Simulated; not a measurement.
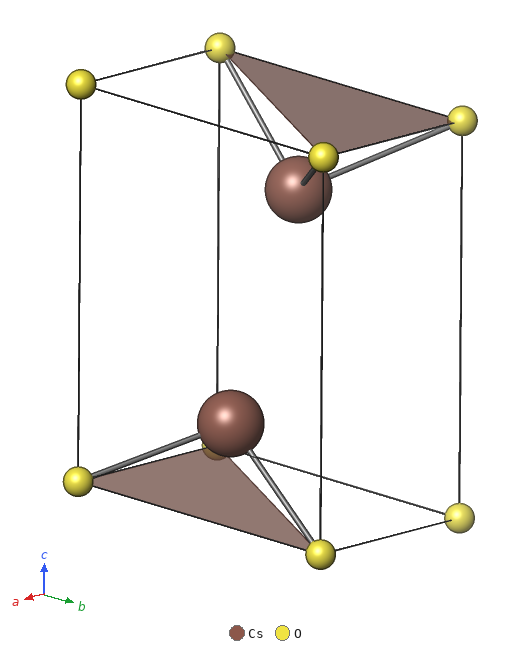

A polyhedral rendering, viewed from a general direction. The unit cell is drawn as a box.

Cs$_{2}$O, a = 4.12 Å, b = 4.14 Å, c = 6.59 Å, α = 106.15°, β = 90.75°, γ = 119.41°.

Electronic-structure method: unnamed code, DFT PBE, scalar-relativistic, plane waves, PAW. Parameters: wavefunction cutoff 420 eV, k-points about 0.20 Å⁻¹ apart, Gaussian smearing of 0.02 eV, no spin polarisation.

### Does it come out as a metal, or with a gap?

A semiconductor at this level, with a gap of 1.29 eV on the k-mesh (the true edges may lie between mesh points, so the gap can be somewhat smaller).

### What is the pressure at this volume?

The computed pressure is 3.7 GPa (compressed: it would expand). The stress isn't hydrostatic: its largest component is 4.2 GPa in size.

Starting structure: a structure as deposited in the Crystallography Open Database. The cell was then strained or its atoms displaced on purpose. The program was used for an electronic-structure calculation on it.

At this level of theory the cell isn't at rest (forces up to 0.7 eV/Å), so its distances can differ from those at equilibrium, the more so the softer the solid.

Time and hardware: the PBE single point behind this (3 atoms in its input) took 47 s of wall time on one thread (processor not recorded). The program was a development build.
